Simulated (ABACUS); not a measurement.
## Electronic-structure run, with input and output: PbO (part 2 of 2)

The same run, continued: PbO (P4/nmm, 4 atoms in the cell); Kohn-Sham DFT of a periodic cell, r2SCAN, SG15 ONCV 1.2 PBE, no spin polarisation (ABACUS 3.10.1); cutoff 1360.57 eV, 5×5×4 k-mesh, fermi-dirac of 0.05 eV. The structure derives from an entry of the Crystallography Open Database.

Geometry of the input (Å; fractional positions):
```
3.9900  0.0000  0.0000
0.0000  3.9900  0.0000
0.0000  0.0000  5.0100
Pb 0.5000  0.0000  0.7600
Pb 0.0000  0.5000  0.2400
O  0.5000  0.5000  0.0000
O  0.0000  0.0000  0.0000
```

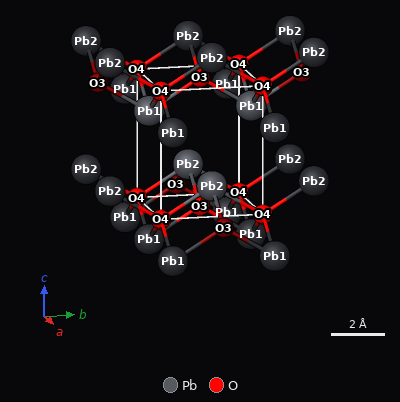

Figure 1. The structure as given in the input (ball-and-stick view of the cell of the calculation, seen slightly off an axis; neighbours outside the cell are drawn fainter; atoms are numbered from 1 in the order of the input). An atom can appear more than once, as a periodic image.

## Output, continued
```
 SETUP EXTENDED REAL SPACE GRID FOR GRID INTEGRATION
                          real space grid = [ 50, 50, 64 ]
                 big cell numbers in grid = [ 10, 10, 16 ]
             meshcell numbers in big cell = [ 5, 5, 4 ]
                        extended fft grid = [ 11, 11, 14 ]
                dimension of extened grid = [ 33, 33, 45 ]
                            UnitCellTotal = 75
              Atom number in sub-FFT-grid = 4
    Local orbitals number in sub-FFT-grid = 62
                                ParaV.nnr = 38493
                                 init_chg = atomic

 LCAO ALGORITHM --------------- ION=   1  ELEC=   1--------------------------------

 Density error is 0.107894352753
----------------------------------------------------------
     Energy           Rydberg                 eV
----------------------------------------------------------
 E_KohnSham     -287.7704190508      -3915.3174149380
 E_Harris       -279.5938387348      -3804.0693324860
 E_Fermi        0.6671397126         9.0769014534
----------------------------------------------------------

 LCAO ALGORITHM --------------- ION=   1  ELEC=   2--------------------------------

 Density error is 0.114606057394
----------------------------------------------------------
     Energy           Rydberg                 eV
----------------------------------------------------------
 E_KohnSham     -287.9800727960      -3918.1699004811
 E_Harris       -297.9358607222      -4053.6253443567
 E_Fermi        0.8364728157         11.3807965162
----------------------------------------------------------

 LCAO ALGORITHM --------------- ION=   1  ELEC=   3--------------------------------

 Density error is 0.0224390510318
----------------------------------------------------------
     Energy           Rydberg                 eV
----------------------------------------------------------
 E_KohnSham     -288.3606654965      -3923.3481298237
 E_Harris       -287.1894357121      -3907.4127310898
 E_Fermi        0.7280211492         9.9052358939
----------------------------------------------------------

 LCAO ALGORITHM --------------- ION=   1  ELEC=   4--------------------------------

 Density error is 0.0193828464741
----------------------------------------------------------
     Energy           Rydberg                 eV
----------------------------------------------------------
 E_KohnSham     -288.3599576668      -3923.3384993068
 E_Harris       -290.0702012259      -3946.6075566790
 E_Fermi        0.7524997973         10.2382849874
----------------------------------------------------------

 LCAO ALGORITHM --------------- ION=   1  ELEC=   5--------------------------------

 Density error is 0.00187840597999
----------------------------------------------------------
     Energy           Rydberg                 eV
----------------------------------------------------------
 E_KohnSham     -288.3673952005      -3923.4396921447
 E_Harris       -288.4755060775      -3924.9106160880
 E_Fermi        0.7381031971         10.0424091931
----------------------------------------------------------

 LCAO ALGORITHM --------------- ION=   1  ELEC=   6--------------------------------

 Density error is 0.000875839766259
----------------------------------------------------------
     Energy           Rydberg                 eV
----------------------------------------------------------
 E_KohnSham     -288.3674882162      -3923.4409576887
 E_Harris       -288.2973950505      -3922.4872912443
 E_Fermi        0.7359472442         10.0130759486
----------------------------------------------------------

 LCAO ALGORITHM --------------- ION=   1  ELEC=   7--------------------------------

 Density error is 8.14611980172e-05
----------------------------------------------------------
     Energy           Rydberg                 eV
----------------------------------------------------------
 E_KohnSham     -288.3675013991      -3923.4411370502
 E_Harris       -288.3742647883      -3923.5331576814
 E_Fermi        0.7367355651         10.0238016050
----------------------------------------------------------

 LCAO ALGORITHM --------------- ION=   1  ELEC=   8--------------------------------

 Density error is 4.3004615029e-05
----------------------------------------------------------
     Energy           Rydberg                 eV
----------------------------------------------------------
 E_KohnSham     -288.3675015686      -3923.4411393567
 E_Harris       -288.3643743647      -3923.3985915650
 E_Fermi        0.7366397943         10.0224985757
----------------------------------------------------------

 LCAO ALGORITHM --------------- ION=   1  ELEC=   9--------------------------------

 Density error is 2.01267807833e-06
----------------------------------------------------------
     Energy           Rydberg                 eV
----------------------------------------------------------
 E_KohnSham     -288.3675015917      -3923.4411396709
 E_Harris       -288.3674112310      -3923.4399102509
 E_Fermi        0.7366730282         10.0229507460
----------------------------------------------------------

 LCAO ALGORITHM --------------- ION=   1  ELEC=  10--------------------------------

 Density error is 2.95542288225e-07
----------------------------------------------------------
     Energy           Rydberg                 eV
----------------------------------------------------------
 E_KohnSham     -288.3675015917      -3923.4411396713
 E_Harris       -288.3674760411      -3923.4407920377
 E_Fermi        0.7366740619         10.0229648110
----------------------------------------------------------

 LCAO ALGORITHM --------------- ION=   1  ELEC=  11--------------------------------

 Density error is 4.1543478823e-08
----------------------------------------------------------
     Energy           Rydberg                 eV
----------------------------------------------------------
 E_KohnSham     -288.3675015917      -3923.4411396714
 E_KS(sigma->0) -288.3675015917      -3923.4411396713
 E_Harris       -288.3675035164      -3923.4411658585
 E_band         -6.0223936514        -81.9388692587
 E_one_elec     -90.7389951619       -1234.5673649962
 E_Hartree      70.4081940006        957.9526242980
 E_xc           -40.8986973514       -556.4553247567
 E_Ewald        -227.1380030790      -3090.3710742163
 E_entropy(-TS) -0.0000000000        -0.0000000002
 E_descf        0.0000000000         0.0000000000
 E_exx          0.0000000000         0.0000000000
 E_Fermi        0.7366743041         10.0229681059
----------------------------------------------------------

 charge density convergence is achieved
 final etot is -3923.4411397 eV
 EFERMI = 10.022968106 eV
The vacuum level is 11.247771996 eV

 STATE ENERGY(eV) AND OCCUPATIONS    NSPIN == 1
 1/18 kpoint (Cartesian) = 0.0000 0.0000 0.0000 (2251 pws)
       1       -10.2561      0.0200000
       2       -9.45295      0.0200000
       3       -6.76081      0.0200000
       4       -6.76081      0.0200000
       5       -6.69152      0.0200000
       6       -6.68759      0.0200000
       7       -6.59621      0.0200000
       8       -6.52356      0.0200000
       9       -6.51466      0.0200000
      10       -6.51466      0.0200000
      11       -6.49235      0.0200000
      12       -5.52857      0.0200000
      13        1.52042      0.0200000
      14        1.95409      0.0200000
      15        4.97674      0.0200000
      16        4.97674      0.0200000
      17        7.59564      0.0200000
      18        7.63343      0.0200000
      19        7.63343      0.0200000
      20        9.04369      0.0200000
      21        11.6484    1.52415e-16
      22        14.9819    1.69073e-45
      23        15.0922    1.86345e-46
      24        15.0922    1.86345e-46
      25        16.0588    7.49007e-55
      26        16.0588    7.49007e-55
      27        17.9608    2.25963e-71
      28        18.8984    1.62038e-79
      29        20.2750        0.00000
      30        24.4456        0.00000

 2/18 kpoint (Cartesian) = 0.050125 0.0000 0.0000 (2282 pws)
       1       -10.1557      0.0800000
       2       -9.50812      0.0800000
       3       -6.73965      0.0800000
       4       -6.73963      0.0800000
       5       -6.66454      0.0800000
       6       -6.66038      0.0800000
       7       -6.60600      0.0800000
       8       -6.53339      0.0800000
       9       -6.52819      0.0800000
      10       -6.51048      0.0800000
      11       -6.43684      0.0800000
      12       -5.59790      0.0800000
      13        1.38069      0.0800000
      14        1.93925      0.0800000
      15        5.11554      0.0800000
      16        5.21963      0.0800000
      17        6.90565      0.0800000
      18        7.36724      0.0800000
      19        7.48822      0.0800000
      20        8.97409      0.0800000
      21        12.5783    5.10282e-24
      22        13.3397    1.24254e-30
      23        15.2113    6.88382e-47
      24        15.3006    1.15305e-47
      25        15.8701    1.30431e-52
      26        16.2025    1.69185e-55
      27        18.4537    4.72999e-75
      28        21.0824        0.00000
      29        21.9359        0.00000
      30        23.6994        0.00000

 3/18 kpoint (Cartesian) = 0.10025 0.0000 0.0000 (2289 pws)
       1       -9.91960      0.0800000
       2       -9.67356      0.0800000
       3       -6.68894      0.0800000
       4       -6.68745      0.0800000
       5       -6.64765      0.0800000
       6       -6.63469      0.0800000
       7       -6.58396      0.0800000
       8       -6.55138      0.0800000
       9       -6.54346      0.0800000
      10       -6.53539      0.0800000
      11       -6.20704      0.0800000
      12       -5.85124      0.0800000
      13        1.32151      0.0800000
      14        1.66121      0.0800000
      15        5.65997      0.0800000
      16        5.86349      0.0800000
      17        6.41545      0.0800000
      18        6.68150      0.0800000
      19        7.15216      0.0800000
      20        8.08241      0.0800000
      21        12.6591    1.01467e-24
      22        12.9297    4.52479e-27
      23        15.6430    1.22410e-50
      24        15.8262    3.13962e-52
      25        16.2601    5.34280e-56
      26        16.4289    1.82888e-57
      27        19.6504    1.90699e-85
      28        21.7794        0.00000
      29        22.9358        0.00000
      30        23.2683        0.00000

 4/18 kpoint (Cartesian) = 0.050125 0.050125 0.0000 (2289 pws)
       1       -10.0700      0.0800000
       2       -9.54846      0.0800000
       3       -6.74391      0.0800000
       4       -6.68874      0.0800000
       5       -6.64692      0.0800000
       6       -6.63430      0.0800000
       7       -6.61481      0.0800000
       8       -6.53456      0.0800000
       9       -6.52298      0.0800000
      10       -6.50225      0.0800000
      11       -6.39499      0.0800000
      12       -5.64874      0.0800000
      13        1.18456      0.0800000
      14        1.82103      0.0800000
      15        4.97632      0.0800000
      16        5.84234      0.0800000
      17        6.51187      0.0800000
      18        6.78152      0.0800000
      19        7.98945      0.0800000
      20        8.80986      0.0800000
      21        12.9391    3.75145e-27
      22        13.1830    2.85541e-29
      23        14.0769    4.90798e-37
      24        14.4875    1.33219e-40
      25        16.6067    5.21543e-59
      26        16.6551    1.98356e-59
      27        19.1586    3.56216e-81
      28        20.9122        0.00000
      29        22.2953        0.00000
      30        24.0608        0.00000

 5/18 kpoint (Cartesian) = 0.10025 0.050125 0.0000 (2301 pws)
       1       -9.87274       0.160000
       2       -9.67528       0.160000
       3       -6.68897       0.160000
       4       -6.65149       0.160000
       5       -6.63631       0.160000
       6       -6.63484       0.160000
       7       -6.56583       0.160000
       8       -6.53233       0.160000
       9       -6.52463       0.160000
      10       -6.51595       0.160000
      11       -6.18162       0.160000
      12       -5.85811       0.160000
      13        1.02971       0.160000
      14        1.37276       0.160000
      15        5.37753       0.160000
      16        6.10776       0.160000
      17        6.63090       0.160000
      18        6.66910       0.160000
      19        7.80211       0.160000
      20        8.02909       0.160000
      21        12.2497    7.30035e-21
      22        12.4332    1.85654e-22
      23        14.7054    3.41432e-42
      24        15.0120    7.41281e-45
      25        16.9534    1.01605e-61
      26        17.2353    3.62138e-64
      27        19.1468    9.02741e-81
      28        19.3957    6.21474e-83
      29        23.4016        0.00000
      30        24.1376        0.00000

 6/18 kpoint (Cartesian) = 0.10025 0.10025 0.0000 (2303 pws)
       1       -9.77713      0.0800000
       2       -9.70275      0.0800000
       3       -6.66411      0.0800000
       4       -6.66279      0.0800000
       5       -6.61203      0.0800000
       6       -6.57696      0.0800000
       7       -6.51721      0.0800000
       8       -6.50912      0.0800000
       9       -6.50171      0.0800000
      10       -6.48267      0.0800000
      11       -6.08116      0.0800000
      12       -5.92961      0.0800000
      13       0.630945      0.0800000
      14       0.795607      0.0800000
      15        5.57031      0.0800000
      16        5.91975      0.0800000
      17        6.95102      0.0800000
      18        7.63551      0.0800000
      19        7.76888      0.0800000
      20        8.26231      0.0800000
      21        11.0949    3.91086e-11
      22        11.1789    7.28397e-12
      23        14.6479    5.38577e-42
      24        14.9572    1.10901e-44
      25        17.3221    3.18702e-65
      26        17.6763    2.67393e-68
      27        18.6950    3.78840e-77
      28        18.8251    2.81246e-78
      29        22.5716        0.00000
      30        22.9700        0.00000

[... levels at 12 further k points ...]

 correction force for each atom along direction 1 is 1.01846e-14
 correction force for each atom along direction 2 is -1.18677e-14
 correction force for each atom along direction 3 is 4.07174e-14
------------------------------------------------------------------------------------------
 TOTAL-FORCE (eV/Angstrom)
------------------------------------------------------------------------------------------
                       Pb1         0.0000000000         0.0000000000        -0.2735023313
                       Pb2         0.0000000000         0.0000000000         0.2735023313
                        O1         0.0000000000         0.0000000000         0.0000000000
                        O2         0.0000000000         0.0000000000         0.0000000000
------------------------------------------------------------------------------------------

----------------------------------------------------------------
 TOTAL-STRESS (KBAR)
----------------------------------------------------------------
        35.2767106201         0.0000000000         0.0000000000
         0.0000000000        35.2767106201         0.0000000000
         0.0000000000         0.0000000000        16.8721038553
----------------------------------------------------------------
 TOTAL-PRESSURE: 29.141842 KBAR

 --------------------------------------------
 !FINAL_ETOT_IS -3923.4411396713771865 eV
 --------------------------------------------
```

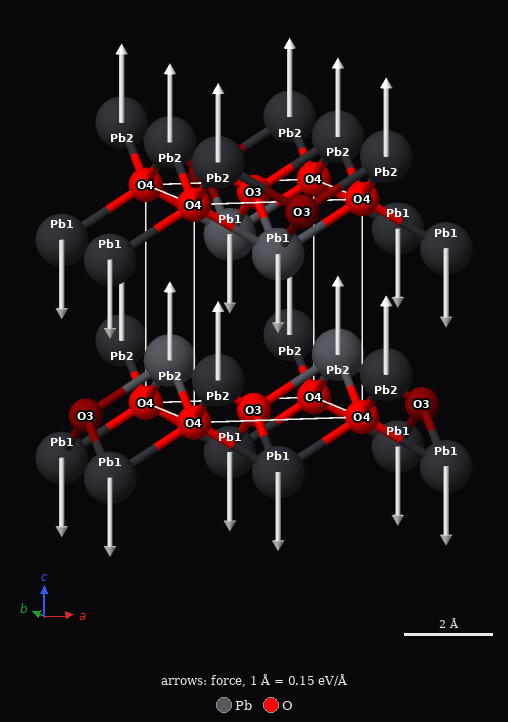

Figure 2. Forces on the atoms as white arrows (ball-and-stick view of the cell of the calculation, seen slightly off an axis; neighbours outside the cell are drawn fainter; atoms are numbered from 1 in the order of the input). The largest act on Pb1, Pb2 (0.27 eV/Å). The geometry is not a stationary point of this energy.

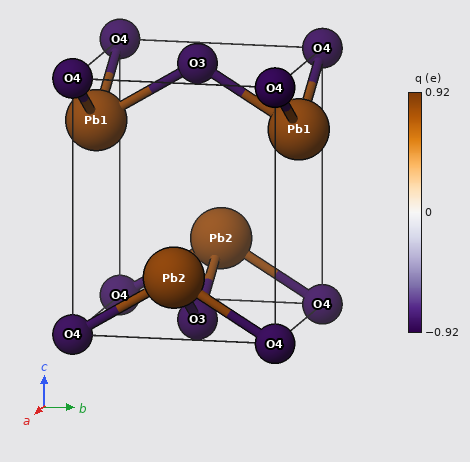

Figure 3. Mulliken charges, as the colour of each atom (ball-and-stick view of the cell of the calculation, seen slightly off an axis; atoms are numbered from 1 in the order of the input; Mulliken charges depend strongly on the basis). By element: Pb +0.87 and O −0.87 e.

## Key numbers

```json
{"quantity": "outcome", "value": "converged"}
{"quantity": "space group (tolerance 0.01 Å)", "value": "P4/nmm (129)"}
{"quantity": "electrons treated", "value": "40"}
{"quantity": "free energy", "value": "−3923.4411 eV"}
{"quantity": "Fermi energy", "value": "10.023 eV"}
{"quantity": "gap on the k-point mesh", "value": "2.05 eV"}
{"quantity": "pressure", "value": "2.91 GPa"}
{"quantity": "largest force (length of the vector)", "value": "0.274 eV/Å"}
{"quantity": "hardware", "value": "4 threads of Intel Xeon @ 2.50GHz (Skylake/Cascade Lake), 32 GiB of memory available, shared host"}
```

## Notes

Points of doubt noted for this run: home made orbitals. Spin–orbit coupling is left out, which matters for Pb.
